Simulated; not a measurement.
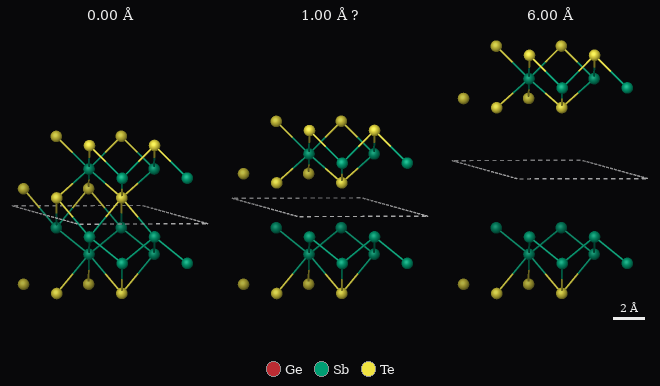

A scan of a crystal of GeSb₄Te₄ (P-3m1): the crystal is pulled apart rigidly along the normal of the (0 0 1) plane of the conventional cell, at a cut between a plane of Sb below and one of Te above, 2.39 Å apart. One cut stands in each cell, which starts 17.0 Å high; nothing is relaxed, and the dashed outline marks the cut. Style: ball-and-stick. Shown: the layers on both sides of the cut, from the side, nearly along the cut plane.

All numbers below come from DFT PBEsol, scalar-relativistic, plane waves, PAW. Set-up: plane-wave cutoff 420 eV; k-point mesh 11 × 11 × 3; occupations gaussian; smearing width 0.15 eV; no spin polarisation. Energies (free energies at the smearing named) are counted from the relaxed crystal.

```
opening (Å)  ΔE per area (J/m²)
       0.00               0.000
       0.50               0.071
       1.00                   ?
       2.00               0.287
       3.00               0.317
       6.00               0.325
```

**Fill in the missing row.**

A straight line between the two neighbours gives 0.143 J/m². A cubic through the four nearest rows (0.00, 0.50, 2.00, 3.00) gives, with Lagrange weights, (−0.3333)(0.000) + (1.0667)(0.071) + (0.3333)(0.287) + (−0.0667)(0.317) = 0.150 J/m². The calculation gives 0.171 J/m², so the cubic is 0.021 J/m² too low and the straight line 0.028 J/m² too low, as the curve bends downwards here.

The whole profile:

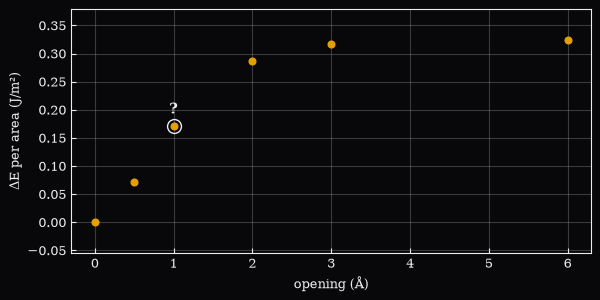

Run times: 6 of the runs behind this (PBEsol single point; inputs of 9 atoms) needed 42 to 69 s of wall time each (median 49 s), on 2 threads of Intel Xeon Platinum 8488C (Sapphire Rapids). Launch command: `dft run input.yaml --threads 2 --pin off --max-ram 5120MiB --backend cpu --events-out ev --progress --plain --runs-dir out`. The hosts were shared with other jobs. The program was a development build.
